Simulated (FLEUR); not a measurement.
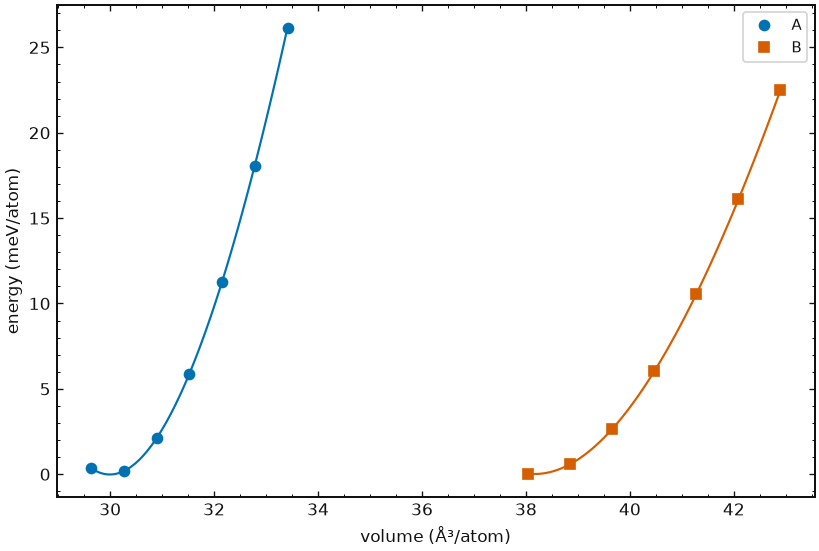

The figure compares two calculations of the energy against volume, each curve from its own zero. The first is for TlBr, space group Pm-3m (No. 221).

The cell holds 2 atoms.

Calculation (FLEUR MaX-R8.1 (later development tree)): all-electron LAPW DFT, no spin polarisation; energies at scaled volumes of the given cell, shape and fractions fixed, counted from the fit's minimum, third-order Birch-Murnaghan fit. Level: PBEsol.

| setting | value |
| --- | --- |
| k mesh | 7×7×7 |
| occupations | Fermi–Dirac |
| smearing width | 0.05 eV |
| potentials | all electron |
| program settings | basis FLAPW, kmax 4.1 1/bohr |

In the second, Tl is replaced by Cs on all its sites, which gives CsBr in the same structure. The second calculation uses k mesh 6×6×6.

**Which of A and B is the second calculation, and what did the change do?**

B. The equilibrium volume rises from 29.99 to 38.17 Å³/atom (+27 %) and the bulk modulus falls from 26.8 to 15.7 GPa (−41 %).

For TlBr, limits of the calculation: spin-orbit coupling left out, heavy elements.

For CsBr, limits of the calculation: the fit and the printed pressures don't fully agree, or the minimum lies near the end of the range.

V0 and the bulk modulus come from third-order Birch–Murnaghan fits.
